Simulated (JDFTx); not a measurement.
# Geometry relaxation of KMnF₃ (part 2 of 2)

Continued. System: KMnF₃ (Pm-3m, 5 atoms in the cell). Method: Kohn-Sham DFT of a periodic cell, PBEsol, PseudoDojo-SR-PBEsol-0.4.1-standard, spin-polarised (JDFTx 1.7.0 (patched build)); cutoff 1306.15 eV, 3×3×3 k-mesh, fermi-dirac of 0.05 eV, collinear spins. The structure derives from an entry of the Crystallography Open Database.

Geometry of the input (Å; fractional positions):
```
4.1893  0.0000  0.0000
0.0000  4.1893  0.0000
0.0000  0.0000  4.1893
Mn 0.0000  0.0000  0.0000
K  0.5000  0.5000  0.5000
F  0.0000  0.0000  0.5000
F  0.0000  0.5000  0.0000
F  0.5000  0.0000  0.0000
```

What the program printed, continued:
```
# Forces in Cartesian coordinates:
force Mn  -0.000000000000000  -0.000000000000000  -0.000000000000000 1
force K  -0.000000000000000   0.000000000000000  -0.000000000000000 1
force F  -0.000000000000000  -0.000000000000000   0.000000000000000 1
force F   0.000000000000000  -0.000000000000000  -0.000000000000000 1
force F   0.000000000000000  -0.000000000000000  -0.000000000000000 1

# Energy components:
   Eewald =     -123.4540048685888110
       EH =       69.8575675133866412
     Eloc =     -214.4442228687105114
      Enl =      -11.3882871668887411
      Exc =      -40.9130620137141108
 Exc_core =        8.3004443992257571
       KE =      107.6737337486904096
-------------------------------------
     Etot =     -204.3678312565994304
       TS =        0.0000000004271279
-------------------------------------
        F =     -204.3678312570265518

LatticeMinimize: Iter:   1  F: -204.367831257026552  |grad|_K:  1.888e-03  alpha:  3.000e+00  linmin: -1.000e+00

#--- Lowdin population analysis ---
# oxidation-state Mn +1.375
# magnetic-moments Mn +4.727
# oxidation-state K +0.800
# magnetic-moments K +0.003
# oxidation-state F -0.669 -0.669 -0.669
# magnetic-moments F +0.083 +0.083 +0.083

-------- Electronic minimization -----------
Will mix electronic density at each iteration.
	FillingsUpdate:  mu: +0.286847774  nElectrons: 45.000000  magneticMoment: [ Abs: 4.96785  Tot: +4.96349 ]
	FillingsUpdate:  mu: +0.291485269  nElectrons: 45.000000  magneticMoment: [ Abs: 5.00439  Tot: +5.00000 ]
SCF: Cycle:  0   F: -204.367838530728278   dF: -5.085e-05   |Residual|: 5.603e-03   |deigs|: 2.705e-04
	FillingsUpdate:  mu: +0.291330443  nElectrons: 45.000000  magneticMoment: [ Abs: 5.00471  Tot: +5.00000 ]
SCF: Cycle:  1   F: -204.367862948019052   dF: -2.442e-05   |Residual|: 6.826e-04   |deigs|: 7.332e-04
	FillingsUpdate:  mu: +0.291292054  nElectrons: 45.000000  magneticMoment: [ Abs: 5.00467  Tot: +5.00000 ]
SCF: Cycle:  2   F: -204.367863406187865   dF: -4.582e-07   |Residual|: 1.907e-04   |deigs|: 6.525e-05
	FillingsUpdate:  mu: +0.291281132  nElectrons: 45.000000  magneticMoment: [ Abs: 5.00442  Tot: +5.00000 ]
SCF: Cycle:  3   F: -204.367863454503947   dF: -4.832e-08   |Residual|: 1.113e-04   |deigs|: 1.732e-05
	FillingsUpdate:  mu: +0.291279658  nElectrons: 45.000000  magneticMoment: [ Abs: 5.00436  Tot: +5.00000 ]
SCF: Cycle:  4   F: -204.367863467726607   dF: -1.322e-08   |Residual|: 5.727e-05   |deigs|: 9.791e-06
	FillingsUpdate:  mu: +0.291279572  nElectrons: 45.000000  magneticMoment: [ Abs: 5.00435  Tot: +5.00000 ]
SCF: Cycle:  5   F: -204.367863471508656   dF: -3.782e-09   |Residual|: 1.606e-05   |deigs|: 8.042e-06
	FillingsUpdate:  mu: +0.291278351  nElectrons: 45.000000  magneticMoment: [ Abs: 5.00436  Tot: +5.00000 ]
SCF: Cycle:  6   F: -204.367863473192358   dF: -1.684e-09   |Residual|: 1.285e-05   |deigs|: 1.437e-05
	FillingsUpdate:  mu: +0.291278456  nElectrons: 45.000000  magneticMoment: [ Abs: 5.00436  Tot: +5.00000 ]
SCF: Cycle:  7   F: -204.367863473563546   dF: -3.712e-10   |Residual|: 1.100e-05   |deigs|: 5.606e-06
	FillingsUpdate:  mu: +0.291279395  nElectrons: 45.000000  magneticMoment: [ Abs: 5.00436  Tot: +5.00000 ]
SCF: Cycle:  8   F: -204.367863473776993   dF: -2.134e-10   |Residual|: 3.922e-06   |deigs|: 5.211e-06
SCF: Converged (|Delta E|<1.000000e-09 for 2 iters).

Setting wave functions to eigenvectors of Hamiltonian
# Lattice vectors:
R =
[       7.8934            0            0  ]
[            0       7.8934            0  ]
[            0            0       7.8934  ]
unit cell volume = 491.804

# Strain tensor in Cartesian coordinates:
[  -0.00293435            0            0  ]
[            0  -0.00293435            0  ]
[            0            0  -0.00293435  ]

# Stress tensor in Cartesian coordinates [Eh/a0^3]:
[  2.49462e-07            0            0  ]
[            0  2.49462e-07            0  ]
[            0            0  2.49462e-07  ]

# Ionic positions in lattice coordinates:
ion Mn   0.000000000000000  -0.000000000000000  -0.000000000000000 1
ion K   0.500000000000000   0.500000000000000   0.500000000000000 1
ion F   0.000000000000000   0.000000000000000   0.500000000000000 1
ion F   0.000000000000000   0.500000000000000   0.000000000000000 1
ion F   0.500000000000000   0.000000000000000   0.000000000000000 1

# Forces in Cartesian coordinates:
force Mn  -0.000000000000000  -0.000000000000000  -0.000000000000000 1
force K   0.000000000000000   0.000000000000000  -0.000000000000000 1
force F   0.000000000000000  -0.000000000000000  -0.000000000000000 1
force F  -0.000000000000000  -0.000000000000000   0.000000000000000 1
force F  -0.000000000000000   0.000000000000000  -0.000000000000000 1

# Energy components:
   Eewald =     -123.7559485467152314
       EH =       69.6849412803485819
     Eloc =     -213.9816097092216296
      Enl =      -11.3915495621467233
      Exc =      -40.9193919898071456
 Exc_core =        8.3004444239252795
       KE =      107.6952506303104400
-------------------------------------
     Etot =     -204.3678634733064428
       TS =        0.0000000004705429
-------------------------------------
        F =     -204.3678634737769926

LatticeMinimize: Iter:   2  F: -204.367863473776993  |grad|_K:  2.684e-05  alpha:  1.000e+00  linmin: -1.000e+00

#--- Lowdin population analysis ---
# oxidation-state Mn +1.373
# magnetic-moments Mn +4.724
# oxidation-state K +0.800
# magnetic-moments K +0.003
# oxidation-state F -0.668 -0.668 -0.668
# magnetic-moments F +0.084 +0.084 +0.084

-------- Electronic minimization -----------
Will mix electronic density at each iteration.
	FillingsUpdate:  mu: +0.291279395  nElectrons: 45.000000  magneticMoment: [ Abs: 5.00384  Tot: +4.99949 ]
	FillingsUpdate:  mu: +0.291343116  nElectrons: 45.000000  magneticMoment: [ Abs: 5.00436  Tot: +5.00000 ]
SCF: Cycle:  0   F: -204.367863479351485   dF: -1.098e-08   |Residual|: 6.432e-05   |deigs|: 1.558e-06
	FillingsUpdate:  mu: +0.291341974  nElectrons: 45.000000  magneticMoment: [ Abs: 5.00436  Tot: +5.00000 ]
SCF: Cycle:  1   F: -204.367863483000008   dF: -3.649e-09   |Residual|: 1.073e-05   |deigs|: 8.284e-06
	FillingsUpdate:  mu: +0.291341559  nElectrons: 45.000000  magneticMoment: [ Abs: 5.00436  Tot: +5.00000 ]
SCF: Cycle:  2   F: -204.367863483115258   dF: -1.153e-10   |Residual|: 4.138e-06   |deigs|: 1.310e-06
	FillingsUpdate:  mu: +0.291341338  nElectrons: 45.000000  magneticMoment: [ Abs: 5.00436  Tot: +5.00000 ]
SCF: Cycle:  3   F: -204.367863483138706   dF: -2.345e-11   |Residual|: 1.554e-06   |deigs|: 5.948e-07
SCF: Converged (|Delta E|<1.000000e-09 for 2 iters).

Setting wave functions to eigenvectors of Hamiltonian
# Lattice vectors:
R =
[      7.89313            0            0  ]
[            0      7.89313            0  ]
[            0            0      7.89313  ]
unit cell volume = 491.754

# Strain tensor in Cartesian coordinates:
[  -0.00296834            0            0  ]
[            0  -0.00296834            0  ]
[            0            0  -0.00296834  ]

# Stress tensor in Cartesian coordinates [Eh/a0^3]:
[  3.05003e-08            0            0  ]
[            0  3.05003e-08            0  ]
[            0            0  3.05003e-08  ]

# Ionic positions in lattice coordinates:
ion Mn   0.000000000000000  -0.000000000000000   0.000000000000000 1
ion K   0.500000000000000   0.500000000000000   0.500000000000000 1
ion F   0.000000000000000   0.000000000000000   0.500000000000000 1
ion F   0.000000000000000   0.500000000000000  -0.000000000000000 1
ion F   0.500000000000000   0.000000000000000   0.000000000000000 1

# Forces in Cartesian coordinates:
force Mn  -0.000000000000000  -0.000000000000000  -0.000000000000000 1
force K   0.000000000000000   0.000000000000000   0.000000000000000 1
force F   0.000000000000000   0.000000000000000   0.000000000000000 1
force F   0.000000000000000   0.000000000000000   0.000000000000000 1
force F   0.000000000000000   0.000000000000000   0.000000000000000 1

# Energy components:
   Eewald =     -123.7601681347466638
       EH =       69.6825465915828914
     Eloc =     -213.9751681079058017
      Enl =      -11.3916044167368788
      Exc =      -40.9194820248877704
 Exc_core =        8.3004444244091395
       KE =      107.6955681856175744
-------------------------------------
     Etot =     -204.3678634826675307
       TS =        0.0000000004711836
-------------------------------------
        F =     -204.3678634831387058

LatticeMinimize: Iter:   3  F: -204.367863483138706  |grad|_K:  3.282e-06  alpha:  1.000e+00  linmin: -1.000e+00

#--- Lowdin population analysis ---
# oxidation-state Mn +1.373
# magnetic-moments Mn +4.724
# oxidation-state K +0.800
# magnetic-moments K +0.003
# oxidation-state F -0.668 -0.668 -0.668
# magnetic-moments F +0.084 +0.084 +0.084

-------- Electronic minimization -----------
Will mix electronic density at each iteration.
	FillingsUpdate:  mu: +0.291341338  nElectrons: 45.000000  magneticMoment: [ Abs: 5.00429  Tot: +4.99993 ]
	FillingsUpdate:  mu: +0.291349512  nElectrons: 45.000000  magneticMoment: [ Abs: 5.00436  Tot: +5.00000 ]
SCF: Cycle:  0   F: -204.367863483405728   dF: -2.028e-10   |Residual|: 3.433e-06   |deigs|: 2.636e-07
	FillingsUpdate:  mu: +0.291349454  nElectrons: 45.000000  magneticMoment: [ Abs: 5.00436  Tot: +5.00000 ]
SCF: Cycle:  1   F: -204.367863483449071   dF: -4.334e-11   |Residual|: 5.290e-06   |deigs|: 1.215e-06
SCF: Converged (|Delta E|<1.000000e-09 for 2 iters).

Setting wave functions to eigenvectors of Hamiltonian
LatticeMinimize: 	Wolfe criterion not satisfied: alpha: 1  (E-E0)/|gdotd0|: -1.52652  gdotd/gdotd0: 2.18407 (taking cubic step)

-------- Electronic minimization -----------
Will mix electronic density at each iteration.
	FillingsUpdate:  mu: +0.291349454  nElectrons: 45.000000  magneticMoment: [ Abs: 5.00422  Tot: +4.99986 ]
	FillingsUpdate:  mu: +0.291366430  nElectrons: 45.000000  magneticMoment: [ Abs: 5.00436  Tot: +5.00000 ]
SCF: Cycle:  0   F: -204.367863483338738   dF: -8.757e-10   |Residual|: 3.257e-06   |deigs|: 3.613e-07
	FillingsUpdate:  mu: +0.291366332  nElectrons: 45.000000  magneticMoment: [ Abs: 5.00436  Tot: +5.00000 ]
SCF: Cycle:  1   F: -204.367863483427783   dF: -8.905e-11   |Residual|: 8.515e-06   |deigs|: 5.022e-07
SCF: Converged (|Delta E|<1.000000e-09 for 2 iters).

Setting wave functions to eigenvectors of Hamiltonian
# Lattice vectors:
R =
[      7.89302            0            0  ]
[            0      7.89302            0  ]
[            0            0      7.89302  ]
unit cell volume = 491.734

# Strain tensor in Cartesian coordinates:
[  -0.00298186            0            0  ]
[            0  -0.00298186            0  ]
[            0            0  -0.00298186  ]

# Stress tensor in Cartesian coordinates [Eh/a0^3]:
[  -1.8602e-08            0            0  ]
[            0  -1.8602e-08            0  ]
[            0            0  -1.8602e-08  ]

# Ionic positions in lattice coordinates:
ion Mn   0.000000000000000   0.000000000000000   0.000000000000000 1
ion K   0.500000000000000   0.500000000000000   0.500000000000000 1
ion F   0.000000000000000   0.000000000000000   0.500000000000000 1
ion F   0.000000000000000   0.500000000000000  -0.000000000000000 1
ion F   0.500000000000000   0.000000000000000   0.000000000000000 1

# Forces in Cartesian coordinates:
force Mn  -0.000000000000000   0.000000000000000   0.000000000000000 1
force K  -0.000000000000000  -0.000000000000000   0.000000000000000 1
force F  -0.000000000000000   0.000000000000000  -0.000000000000000 1
force F  -0.000000000000000  -0.000000000000000  -0.000000000000000 1
force F  -0.000000000000000  -0.000000000000000   0.000000000000000 1

# Energy components:
   Eewald =     -123.7618457875528293
       EH =       69.6816177899301152
     Eloc =     -213.9726529172534129
      Enl =      -11.3916306799791229
      Exc =      -40.9195262844442524
 Exc_core =        8.3004444245732518
       KE =      107.6957299717700636
-------------------------------------
     Etot =     -204.3678634829562384
       TS =        0.0000000004715355
-------------------------------------
        F =     -204.3678634834277830

LatticeMinimize: Iter:   4  F: -204.367863483427783  |grad|_K:  2.001e-06  alpha:  3.000e+00  linmin:  1.000e+00
LatticeMinimize: Converged (|Delta F|<1.000000e-06 for 2 iters).

#--- Lowdin population analysis ---
# oxidation-state Mn +1.373
# magnetic-moments Mn +4.724
# oxidation-state K +0.800
# magnetic-moments K +0.003
# oxidation-state F -0.668 -0.668 -0.668
# magnetic-moments F +0.084 +0.084 +0.084

Dumping 'run.eigStats' ...
	eMin: -2.701963 at state 0 ( [ +0.000000 +0.000000 +0.000000 ] spin 1 )
	HOMO: +0.257049 at state 2 ( [ +0.000000 +0.333333 +0.333333 ] spin 1 )
	mu  : +0.291366
	LUMO: +0.319800 at state 0 ( [ +0.000000 +0.000000 +0.000000 ] spin 1 )
	eMax: +0.672945 at state 5 ( [ +0.000000 +0.000000 +0.333333 ] spin -1 )
	HOMO-LUMO gap: +0.062751
	Optical gap  : +0.121795 at state 0 ( [ +0.000000 +0.000000 +0.000000 ] spin 1 )
Done!
```

Trajectory as extended XYZ (Å, eV, eV/Å), 5 frames, from step=0 to step=4:
```
5
Lattice="4.1893 0.0000 0.0000 0.0000 4.1893 0.0000 0.0000 0.0000 4.1893" Properties=species:S:1:pos:R:3:forces:R:3 step=0 energy=-5561.13161
Mn    0.0000    0.0000    0.0000    0.0000   0.0000   0.0000
K     2.0947    2.0947    2.0947    0.0000   0.0000   0.0000
F     0.0000    0.0000    2.0947    0.0000   0.0000   0.0000
F     0.0000    2.0947    0.0000    0.0000   0.0000   0.0000
F     2.0947    0.0000    0.0000    0.0000   0.0000   0.0000
5
Lattice="4.1872 0.0000 0.0000 0.0000 4.1872 0.0000 0.0000 0.0000 4.1872" Properties=species:S:1:pos:R:3:forces:R:3 step=1 energy=-5561.13199
Mn    0.0000    0.0000    0.0000    0.0000   0.0000   0.0000
K     2.0936    2.0936    2.0936    0.0000   0.0000   0.0000
F     0.0000    0.0000    2.0936    0.0000   0.0000   0.0000
F     0.0000    2.0936    0.0000    0.0000   0.0000   0.0000
F     2.0936    0.0000    0.0000    0.0000   0.0000   0.0000
5
Lattice="4.1770 0.0000 0.0000 0.0000 4.1770 0.0000 0.0000 0.0000 4.1770" Properties=species:S:1:pos:R:3:forces:R:3 step=2 energy=-5561.13287
Mn    0.0000    0.0000    0.0000    0.0000   0.0000   0.0000
K     2.0885    2.0885    2.0885    0.0000   0.0000   0.0000
F     0.0000    0.0000    2.0885    0.0000   0.0000   0.0000
F     0.0000    2.0885    0.0000    0.0000   0.0000   0.0000
F     2.0885    0.0000    0.0000    0.0000   0.0000   0.0000
5
Lattice="4.1769 0.0000 0.0000 0.0000 4.1769 0.0000 0.0000 0.0000 4.1769" Properties=species:S:1:pos:R:3:forces:R:3 step=3 energy=-5561.13287
Mn    0.0000    0.0000    0.0000    0.0000   0.0000   0.0000
K     2.0884    2.0884    2.0884    0.0000   0.0000   0.0000
F     0.0000    0.0000    2.0884    0.0000   0.0000   0.0000
F     0.0000    2.0884    0.0000    0.0000   0.0000   0.0000
F     2.0884    0.0000    0.0000    0.0000   0.0000   0.0000
5
Lattice="4.1768 0.0000 0.0000 0.0000 4.1768 0.0000 0.0000 0.0000 4.1768" Properties=species:S:1:pos:R:3:forces:R:3 step=4 energy=-5561.13287
Mn    0.0000    0.0000    0.0000    0.0000   0.0000   0.0000
K     2.0884    2.0884    2.0884    0.0000   0.0000   0.0000
F     0.0000    0.0000    2.0884    0.0000   0.0000   0.0000
F     0.0000    2.0884    0.0000    0.0000   0.0000   0.0000
F     2.0884    0.0000    0.0000    0.0000   0.0000   0.0000
```

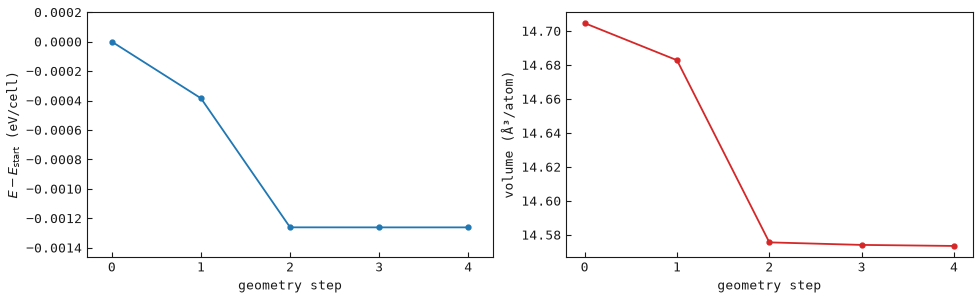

Fig. 1: Progress of the relaxation, step by step (steps are counted from 0). No atom moves by more than 0.005 Å relative to the cell. After 4 geometry steps the energy has fallen by 1.3 meV per cell of the calculation. All forces vanish by symmetry, so only the cell relaxes.

Time and hardware: the PBEsol cell relaxation behind this (5 atoms in its input) took 5 min (wall time) on 2 threads of AMD EPYC 7R43 (Zen 3). Command: `jdftx -c 2 -i KMnF3.in -o KMnF3.out`. The host was shared with other jobs.
